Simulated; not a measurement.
**Al2Cu: geometry relaxation (part 2 of 2)**

The same run, continued: Al2Cu (slab, 21 atoms in the cell); DFT PBE, scalar-relativistic, plane waves, PAW, no spin polarisation; cutoff 420 eV, 6×6×1 k-mesh, Gaussian smearing of 0.1 eV. The structure derives from an entry of the Crystallography Open Database. The input holds or restrains some coordinates. It belongs to a series of runs on one base structure; here: clean surface, atoms relaxed.

Geometry of the input (Å; fractional positions):
```
4.9346  0.0000  0.0000
1.2050  4.7852  0.0000
0.0000  0.0000  30.1021
Al 0.2417  0.5579  0.2990
Cu 0.7056  0.7056  0.3106
Al 0.8533  0.1695  0.3222
Al 0.3616  0.0454  0.3621
Cu 0.5093  0.5093  0.3737
Al 0.9733  0.6571  0.3853
Al 0.8491  0.1653  0.4253
Cu 0.3131  0.3131  0.4369
Al 0.4608  0.7770  0.4485
Al 0.9691  0.6529  0.4884
Cu 0.1168  0.1168  0.5000
Al 0.5807  0.2645  0.5116
Al 0.4566  0.7728  0.5515
Cu 0.9205  0.9205  0.5631
Al 0.0683  0.3845  0.5747
Al 0.5765  0.2603  0.6147
Cu 0.7243  0.7243  0.6263
Al 0.1882  0.8720  0.6379
Al 0.0641  0.3803  0.6778
Cu 0.5280  0.5280  0.6894
Al 0.6757  0.9919  0.7010
```

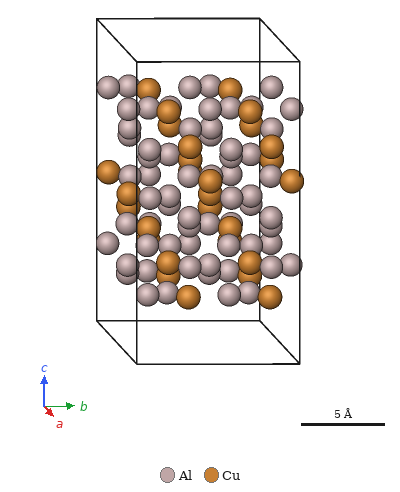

The geometry at step 4 of the log (spheres-only view of the 2 × 2 repeat of the cell, with the vacuum cut short, seen slightly off an axis).

```
SCF converged after 5 iterations
Free energy (F): -53901.321222 eV
Harris-Foulkes:  -53901.321222 eV  (|F-HF|=2.75e-8)
Internal energy: -53901.265215 eV  (E = F + TS)
E sigma→0 (E₀):  -53901.293218 eV
Entropy (-TS):   -0.056008 eV (-2.667 meV/atom)
Fermi energy:    2.037193 eV
Dipole field:    D = -0.000070 V/Å  (p = -0.000277 e·Å, saw-weighted, corrected)
Work function:   Φ+ = 4.5472 eV   Φ− = 4.5451 eV
Levels:          The Fermi level and band energies are counted from a zero that moves with the ramp; work functions are not
--- Per-component energies (eV) ---
  E_band       = -4672.982517
  E_kinetic    = 2405.934803
  E_local      = -228783.545603  (includes V_loc(G=0)·N_el)
  E_nonlocal   = 2839.953691
  E_hartree    = 111620.478781
  E_xc         = -1180.863542
  E_vxc        = -1211.346780  (∫ρ·V_xc dr)
  E_paw        = -18155.144060  (= ΣΔE_a)
  E_vpaw       = -3164.928028  (= ΣTr[D̂ρ^β])
  E_aug_tail   = 0.002002  (compensation charges beyond the density's cutoff)
  E_efield     = 0.000000  (sawtooth field / dipole correction)
  E_vefield    = -0.000100  (∫n·V_field dr)
  E_ewald      = 77351.918714
  E_smearing   = -0.056008  (= −TS)
  E_closure    = 0.000000  (closes the sum)
  Σ components = -53901.321222   (vs F -53901.321222, Δ=0.00e0)
--- Forces (eV/Å), atoms counted from 1 ---
  atom   1  Al    -0.17832475     0.12890521     0.23050882
  atom   2  Cu     0.34476257     0.05654699    -0.17706392
  atom   3  Al    -0.13613675    -0.07098019    -0.04709819
  atom   4  Al     0.08401583    -0.09386465    -0.10851590
  atom   5  Cu    -0.01615659    -0.02166999     0.25136240
  atom   6  Al    -0.03818651    -0.02586585    -0.02907052
  atom   7  Al    -0.03796607     0.05241213    -0.09934684
  atom   8  Cu    -0.00393135    -0.01555194     0.07685089
  atom   9  Al    -0.02018704    -0.00995206    -0.05760467
  atom  10  Al     0.00177432    -0.00729101    -0.04396958
  atom  11  Cu    -0.00052180    -0.00118398    -0.00274978
  atom  12  Al    -0.00363742     0.00371413     0.00071663
  atom  13  Al     0.00266193    -0.00090722    -0.00077956
  atom  14  Cu     0.00543543     0.00284323     0.00427351
  atom  15  Al     0.00369960     0.00088328    -0.00078127
  atom  16  Al    -0.00112041     0.00266952     0.00269981
  atom  17  Cu    -0.00381350    -0.00238587    -0.00340205
  atom  18  Al    -0.00593684    -0.00125735     0.00380313
  atom  19  Al    -0.00434187     0.00035260    -0.00137220
  atom  20  Cu     0.00629165    -0.00050979     0.01200697
  atom  21  Al     0.00163513     0.00308350    -0.01048827
  max |Σ_I F_I| component: 2.06e-5 eV/Å
--- Band table (eV; the first three rows and the last of 20) ---
  k-point 0: bands = ["-111.6447", "-111.6381", "-111.6076", "-111.5902", "-111.5544", "-111.0645", "-110.9644", "-69.0200", "-69.0158", "-69.0131", "-69.0105", "-68.9914", "-68.9829", "-68.9774", "-68.9711", "-68.9638", "-68.9519", "-68.9315", "-68.9250", "-68.9208", "-68.8925", "-68.8630", "-68.5038", "-68.4504", "-68.3811", "-68.3640", "-68.3246", "-68.2413", "-8.4832", "-7.8916", "-6.9629", "-5.7450", "-4.3467", "-3.2681", "-3.2300", "-3.2183", "-3.1298", "-3.0629", "-2.9990", "-2.9792", "-2.9307", "-2.7674", "-2.6325", "-2.5823", "-2.4674", "-2.3508", "-2.1537", "-2.1308", "-2.1190", "-2.0782", "-2.0350", "-2.0117", "-1.8796", "-1.8632", "-1.7972", "-1.7157", "-1.6924", "-1.6776", "-1.5654", "-1.5077", "-1.4477", "-1.4381", "-1.3716", "-1.2309", "-1.1853", "-1.1619", "-1.0339", "-0.9985", "-0.9352", "-0.8845", "-0.8707", "-0.6371", "-0.6003", "-0.5622", "-0.5168", "-0.4242", "-0.2556", "-0.2266", "0.0039", "0.0636", "0.2719", "0.5234", "0.7505", "1.0015", "1.0547", "1.1812", "1.2387", "1.5197", "1.9163", "2.0163", "2.2067", "2.5019", "2.6883", "2.8951", "3.2957", "3.6141", "3.8766", "3.9503", "4.4567", "4.5995", "4.6612", "4.8060", "4.9798", "5.0937", "5.5300", "5.8318", "5.9475", "6.2409", "6.3121"]
  k-point 1: bands = ["-111.6447", "-111.6381", "-111.6076", "-111.5902", "-111.5544", "-111.0645", "-110.9644", "-69.0200", "-69.0158", "-69.0131", "-69.0105", "-68.9914", "-68.9829", "-68.9774", "-68.9711", "-68.9638", "-68.9520", "-68.9315", "-68.9250", "-68.9208", "-68.8925", "-68.8630", "-68.5038", "-68.4504", "-68.3811", "-68.3640", "-68.3246", "-68.2413", "-8.3015", "-7.7119", "-6.7870", "-5.5766", "-4.2624", "-4.2035", "-3.8006", "-3.3373", "-3.2331", "-3.1378", "-3.0170", "-2.9600", "-2.9200", "-2.8106", "-2.7032", "-2.5598", "-2.4184", "-2.2711", "-2.2256", "-2.1927", "-2.1017", "-2.0695", "-2.0214", "-1.9743", "-1.9672", "-1.9246", "-1.8243", "-1.8054", "-1.7278", "-1.6795", "-1.5964", "-1.5702", "-1.5048", "-1.4764", "-1.4343", "-1.3537", "-1.2631", "-1.2048", "-1.1523", "-1.0976", "-1.0011", "-0.9977", "-0.9536", "-0.8652", "-0.8325", "-0.6318", "-0.4659", "-0.3696", "-0.2126", "0.0669", "0.2622", "0.3949", "0.5173", "0.7142", "0.8547", "0.9739", "1.0756", "1.2927", "1.4241", "1.5544", "1.8541", "2.0070", "2.5304", "2.6979", "3.1240", "3.4014", "3.6407", "3.9957", "4.0418", "4.1180", "4.5581", "4.7068", "4.7891", "5.0075", "5.1275", "5.4848", "5.6386", "5.7093", "5.9846", "6.0152", "6.1803"]
  k-point 2: bands = ["-111.6447", "-111.6381", "-111.6076", "-111.5902", "-111.5544", "-111.0645", "-110.9644", "-69.0200", "-69.0158", "-69.0131", "-69.0105", "-68.9914", "-68.9829", "-68.9774", "-68.9711", "-68.9638", "-68.9520", "-68.9315", "-68.9250", "-68.9208", "-68.8925", "-68.8630", "-68.5038", "-68.4504", "-68.3811", "-68.3640", "-68.3246", "-68.2413", "-7.7605", "-7.1781", "-6.2696", "-5.6626", "-5.1504", "-5.0572", "-4.3073", "-3.7832", "-3.3929", "-3.2064", "-3.0409", "-3.0033", "-2.8716", "-2.7789", "-2.6771", "-2.5523", "-2.4330", "-2.3332", "-2.3098", "-2.2464", "-2.1822", "-2.1625", "-2.0496", "-2.0404", "-1.9793", "-1.9603", "-1.9046", "-1.8692", "-1.8384", "-1.7005", "-1.6841", "-1.6165", "-1.5316", "-1.5103", "-1.4620", "-1.3831", "-1.3513", "-1.2698", "-1.2321", "-1.1152", "-1.0879", "-1.0434", "-1.0061", "-0.9643", "-0.9302", "-0.7889", "-0.6677", "-0.4476", "-0.1826", "-0.1199", "0.1550", "0.3334", "0.5261", "0.7182", "0.8293", "0.9860", "1.2947", "1.5432", "1.8103", "2.0243", "2.3941", "2.8256", "3.0434", "3.2809", "3.5671", "3.6703", "3.8948", "4.1054", "4.2638", "4.5275", "4.7262", "4.8563", "4.9772", "5.1360", "5.3145", "5.6363", "5.9015", "6.1074", "6.1356", "6.2194", "6.2730"]
  k-point 19: bands = ["-111.6447", "-111.6381", "-111.6076", "-111.5902", "-111.5544", "-111.0645", "-110.9644", "-69.0200", "-69.0158", "-69.0131", "-69.0105", "-68.9914", "-68.9829", "-68.9774", "-68.9711", "-68.9638", "-68.9520", "-68.9315", "-68.9250", "-68.9208", "-68.8925", "-68.8630", "-68.5038", "-68.4504", "-68.3811", "-68.3640", "-68.3246", "-68.2413", "-6.0754", "-6.0672", "-5.5453", "-5.4959", "-4.7085", "-4.6826", "-4.5902", "-4.5844", "-4.1494", "-4.0977", "-3.7350", "-3.5300", "-3.4026", "-3.2264", "-2.9863", "-2.6880", "-2.6610", "-2.6406", "-2.5484", "-2.5101", "-2.4896", "-2.2756", "-2.2005", "-2.1605", "-2.1117", "-2.0466", "-2.0182", "-1.9828", "-1.9618", "-1.9582", "-1.9014", "-1.8782", "-1.7806", "-1.6998", "-1.6004", "-1.5553", "-1.4993", "-1.4299", "-1.3792", "-1.3342", "-1.1946", "-1.1876", "-1.1242", "-1.1029", "-1.0046", "-0.9945", "-0.9462", "-0.9191", "-0.8604", "-0.6476", "-0.4737", "-0.2978", "0.1012", "0.4239", "0.6676", "0.9342", "1.0080", "1.8026", "1.9768", "2.5532", "2.7605", "3.2452", "3.9953", "4.0555", "4.4130", "4.8571", "5.0932", "5.2631", "5.4364", "5.5121", "5.6639", "5.8746", "6.0303", "6.3527", "6.5502", "6.6560", "6.7697", "6.8865", "7.1637", "7.2668", "7.3454"]
--- Relaxed structure (7 steps of the walk, 7 accepted, 0 SCFs on fresh bases) ---
  F+E_penalty+E_count = -53901.32122229 eV   max|allowed force component| = 1.201e-2 eV/Å
  atoms:
    - { symbol: Al, position: [0.24167256999999995, 0.5578725699999999, 0.29898291999999993] }
    - { symbol: Cu, position: [0.7055985899999998, 0.70559859, 0.31058759] }
    - { symbol: Al, position: [0.8533246, 0.1695246, 0.32219224999999996] }
    - { symbol: Al, position: [0.3616049699999999, 0.045404969999999996, 0.36212039] }
    - { symbol: Cu, position: [0.5093309799999999, 0.50933098, 0.37372505999999994] }
    - { symbol: Al, position: [0.9732569899999997, 0.65705699, 0.38532973] }
    - { symbol: Al, position: [0.8491373599999998, 0.16533736, 0.42525785999999993] }
    - { symbol: Cu, position: [0.31306336999999995, 0.31306337, 0.43686253] }
    - { symbol: Al, position: [0.4607893799999999, 0.7769893799999998, 0.44846719999999995] }
    - { symbol: Al, position: [0.9690697499999998, 0.65286975, 0.48839532999999996] }
    - { symbol: Cu, position: [0.11437136869695315, 0.11882729038159286, 0.4998046610570099] }
    - { symbol: Al, position: [0.5793188518349148, 0.26450009246726547, 0.5117499480366479] }
    - { symbol: Al, position: [0.4510674339138899, 0.7747518349829423, 0.5517785213384088] }
    - { symbol: Cu, position: [0.9184915181064799, 0.9203047436623412, 0.5626327509067862] }
    - { symbol: Al, position: [0.062021216248803315, 0.3854732330100717, 0.5748238571503766] }
    - { symbol: Al, position: [0.5764604262367894, 0.25905300304390494, 0.6135750611977362] }
    - { symbol: Cu, position: [0.7146118561387278, 0.7223816378950435, 0.6254631725473694] }
    - { symbol: Al, position: [0.17640239923453807, 0.8579853198515314, 0.6381824499623637] }
    - { symbol: Al, position: [0.04348985556563212, 0.37952559738086555, 0.6762048158414626] }
    - { symbol: Cu, position: [0.5114217025760304, 0.5087699929820543, 0.6891807017952458] }
    - { symbol: Al, position: [0.5624764676706224, 1.0018088296049161, 0.6982947054968139] }
```

**Trajectory as extended XYZ (Å, eV, eV/Å), 5 of the 7 frames kept, from step=1 to step=7**
```
21
Lattice="4.9346 0.0000 0.0000 1.2050 4.7852 0.0000 0.0000 0.0000 30.1021" Properties=species:S:1:pos:R:3:forces:R:3 step=1 energy=-53901.24466
Al    1.8648    2.6696    9.0000   -0.2014   0.1443   0.2087
Cu    4.3321    3.3765    9.3493    0.3516   0.0570  -0.1772
Al    4.4151    0.8112    9.6986   -0.1221  -0.0815  -0.0580
Al    1.8391    0.2173   10.9006    0.0790  -0.0913  -0.1045
Cu    3.1271    2.4373   11.2499   -0.0095  -0.0234   0.2304
Al    5.5944    3.1442   11.5992   -0.0493  -0.0279  -0.0171
Al    4.3894    0.7912   12.8011   -0.0217   0.0537  -0.0818
Cu    1.9221    1.4981   13.1505   -0.0180  -0.0213   0.0777
Al    3.2101    3.7181   13.4998   -0.0135  -0.0046  -0.0765
Al    5.5687    3.1241   14.7017    0.0226  -0.0163  -0.0367
Cu    0.7171    0.5589   15.0510   -0.0240   0.0308   0.0000
Al    3.1844    1.2658   15.4004    0.0103  -0.0259   0.0367
Al    3.1844    3.6980   16.6023    0.0077   0.0119   0.0765
Cu    5.6517    4.4049   16.9516    0.0250   0.0123  -0.0777
Al    0.8001    1.8397   17.3009   -0.0468   0.0342   0.0818
Al    3.1587    1.2458   18.5028    0.0391   0.0410   0.0171
Cu    4.4467    3.4658   18.8522    0.0250   0.0035  -0.2304
Al    1.9794    4.1727   19.2015    0.0692  -0.0989   0.1045
Al    0.7744    1.8197   20.4034    0.1088   0.0986   0.0580
Cu    3.2417    2.5266   20.7527   -0.1411  -0.3270   0.1773
Al    4.5297    4.7466   21.1021   -0.0908   0.2305  -0.2087
21
Lattice="4.9346 0.0000 0.0000 1.2050 4.7852 0.0000 0.0000 0.0000 30.1021" Properties=species:S:1:pos:R:3:forces:R:3 step=3 energy=-53901.30116
Al    1.8648    2.6696    9.0000   -0.1898   0.1362   0.2240
Cu    4.3321    3.3765    9.3493    0.3472   0.0542  -0.1755
Al    4.4151    0.8112    9.6986   -0.1283  -0.0749  -0.0512
Al    1.8391    0.2173   10.9006    0.0825  -0.0896  -0.1105
Cu    3.1271    2.4373   11.2499   -0.0130  -0.0270   0.2431
Al    5.5944    3.1442   11.5992   -0.0461  -0.0277  -0.0189
Al    4.3894    0.7912   12.8011   -0.0338   0.0554  -0.0783
Cu    1.9221    1.4981   13.1505   -0.0048  -0.0180   0.0863
Al    3.2101    3.7181   13.4998   -0.0217  -0.0002  -0.0625
Al    5.5687    3.1241   14.7017    0.0216  -0.0140  -0.0287
Cu    0.7119    0.5687   15.0492    0.0024  -0.0008  -0.0135
Al    3.1811    1.2657   15.4102    0.0033   0.0021  -0.0165
Al    3.1726    3.7075   16.6131   -0.0073   0.0055  -0.0065
Cu    5.6567    4.4029   16.9418    0.0152   0.0069   0.0129
Al    0.7817    1.8406   17.3150    0.0065  -0.0067  -0.0170
Al    3.1576    1.2504   18.4581    0.0253  -0.0047   0.0020
Cu    4.4230    3.4466   18.8171    0.0562   0.0080   0.0427
Al    1.9604    4.1291   19.2425   -0.0450   0.0043  -0.0229
Al    0.7463    1.8243   20.4172   -0.0394  -0.0025  -0.0430
Cu    3.1951    2.4503   20.7610    0.0614   0.0621  -0.0015
Al    4.2952    4.7849   20.9936   -0.0923  -0.0689   0.0356
21
Lattice="4.9346 0.0000 0.0000 1.2050 4.7852 0.0000 0.0000 0.0000 30.1021" Properties=species:S:1:pos:R:3:forces:R:3 step=4 energy=-53901.31640
Al    1.8648    2.6696    9.0000   -0.1834   0.1309   0.2269
Cu    4.3321    3.3765    9.3493    0.3462   0.0565  -0.1756
Al    4.4151    0.8112    9.6986   -0.1326  -0.0735  -0.0499
Al    1.8391    0.2173   10.9006    0.0841  -0.0917  -0.1082
Cu    3.1271    2.4373   11.2499   -0.0140  -0.0239   0.2493
Al    5.5944    3.1442   11.5992   -0.0419  -0.0265  -0.0250
Al    4.3894    0.7912   12.8011   -0.0322   0.0528  -0.0858
Cu    1.9221    1.4981   13.1505    0.0034  -0.0139   0.0833
Al    3.2101    3.7181   13.4998   -0.0181  -0.0027  -0.0605
Al    5.5687    3.1241   14.7017    0.0154  -0.0014  -0.0260
Cu    0.7139    0.5706   15.0476    0.0027  -0.0001  -0.0055
Al    3.1839    1.2729   15.4096    0.0008  -0.0018  -0.0099
Al    3.1754    3.7147   16.6165    0.0067  -0.0100  -0.0286
Cu    5.6559    4.4056   16.9365    0.0324   0.0077   0.0121
Al    0.7943    1.8424   17.3178    0.0084  -0.0075  -0.0545
Al    3.1826    1.2478   18.4668   -0.0048  -0.0150   0.0265
Cu    4.4287    3.4548   18.8261    0.0483  -0.0250   0.0370
Al    1.9535    4.0945   19.2110   -0.0474   0.0428   0.0456
Al    0.7373    1.8088   20.3728   -0.0645   0.0014  -0.0273
Cu    3.1955    2.4319   20.7648    0.0236   0.0316  -0.0378
Al    4.0961    4.7882   21.0122   -0.0330  -0.0310   0.0141
21
Lattice="4.9346 0.0000 0.0000 1.2050 4.7852 0.0000 0.0000 0.0000 30.1021" Properties=species:S:1:pos:R:3:forces:R:3 step=5 energy=-53901.31772
Al    1.8648    2.6696    9.0000   -0.1774   0.1282   0.2323
Cu    4.3321    3.3765    9.3493    0.3448   0.0572  -0.1761
Al    4.4151    0.8112    9.6986   -0.1369  -0.0707  -0.0462
Al    1.8391    0.2173   10.9006    0.0841  -0.0949  -0.1085
Cu    3.1271    2.4373   11.2499   -0.0162  -0.0200   0.2526
Al    5.5944    3.1442   11.5992   -0.0374  -0.0241  -0.0299
Al    4.3894    0.7912   12.8011   -0.0339   0.0494  -0.1023
Cu    1.9221    1.4981   13.1505    0.0075  -0.0083   0.0696
Al    3.2101    3.7181   13.4998   -0.0161  -0.0124  -0.0634
Al    5.5687    3.1241   14.7017    0.0104   0.0044  -0.0445
Cu    0.7136    0.5689   15.0437   -0.0040  -0.0077   0.0028
Al    3.1846    1.2667   15.4041   -0.0044  -0.0027   0.0014
Al    3.1748    3.7082   16.6054   -0.0183   0.0036   0.0282
Cu    5.6550    4.4063   16.9367    0.0015  -0.0137   0.0203
Al    0.7885    1.8467   17.2977   -0.0042  -0.0019   0.0221
Al    3.1733    1.2343   18.4739   -0.0100   0.0041   0.0081
Cu    4.4082    3.4526   18.8276   -0.0220   0.0016   0.0134
Al    1.9086    4.1017   19.2208   -0.0228  -0.0444  -0.0732
Al    0.6739    1.8118   20.3531   -0.0020   0.0336  -0.0106
Cu    3.1480    2.4191   20.7515   -0.0260   0.0134  -0.0182
Al    3.9231    4.7901   21.0189    0.0831   0.0054   0.0222
21
Lattice="4.9346 0.0000 0.0000 1.2050 4.7852 0.0000 0.0000 0.0000 30.1021" Properties=species:S:1:pos:R:3:forces:R:3 step=7 energy=-53901.32122
Al    1.8648    2.6696    9.0000   -0.1783   0.1289   0.2305
Cu    4.3321    3.3765    9.3493    0.3448   0.0565  -0.1771
Al    4.4151    0.8112    9.6986   -0.1361  -0.0710  -0.0471
Al    1.8391    0.2173   10.9006    0.0840  -0.0939  -0.1085
Cu    3.1271    2.4373   11.2499   -0.0162  -0.0217   0.2514
Al    5.5944    3.1442   11.5992   -0.0382  -0.0259  -0.0291
Al    4.3894    0.7912   12.8011   -0.0380   0.0524  -0.0993
Cu    1.9221    1.4981   13.1505   -0.0039  -0.0156   0.0769
Al    3.2101    3.7181   13.4998   -0.0202  -0.0100  -0.0576
Al    5.5687    3.1241   14.7017    0.0018  -0.0073  -0.0440
Cu    0.7076    0.5686   15.0451   -0.0005  -0.0012  -0.0027
Al    3.1774    1.2657   15.4047   -0.0036   0.0037   0.0007
Al    3.1594    3.7074   16.6097    0.0027  -0.0009  -0.0008
Cu    5.6414    4.4039   16.9364    0.0054   0.0028   0.0043
Al    0.7706    1.8446   17.3034    0.0037   0.0009  -0.0008
Al    3.1568    1.2396   18.4699   -0.0011   0.0027   0.0027
Cu    4.3968    3.4568   18.8277   -0.0038  -0.0024  -0.0034
Al    1.9044    4.1057   19.2106   -0.0059  -0.0013   0.0038
Al    0.6719    1.8161   20.3552   -0.0043   0.0004  -0.0014
Cu    3.1367    2.4346   20.7458    0.0063  -0.0005   0.0120
Al    3.9828    4.7939   21.0201    0.0016   0.0031  -0.0105
```

Time and hardware: the PBE relaxation behind this (21 atoms in its input) took 5.1 min of wall time on 2 threads of Intel Xeon 6975P-C (Granite Rapids), with a peak memory of 2 GiB. The command was `dft run input.yaml --threads 2 --pin off --max-ram 4423MiB --backend cpu --events-out ev --progress --plain --runs-dir out`. The host was shared, so the time is rough. The program was a development build.
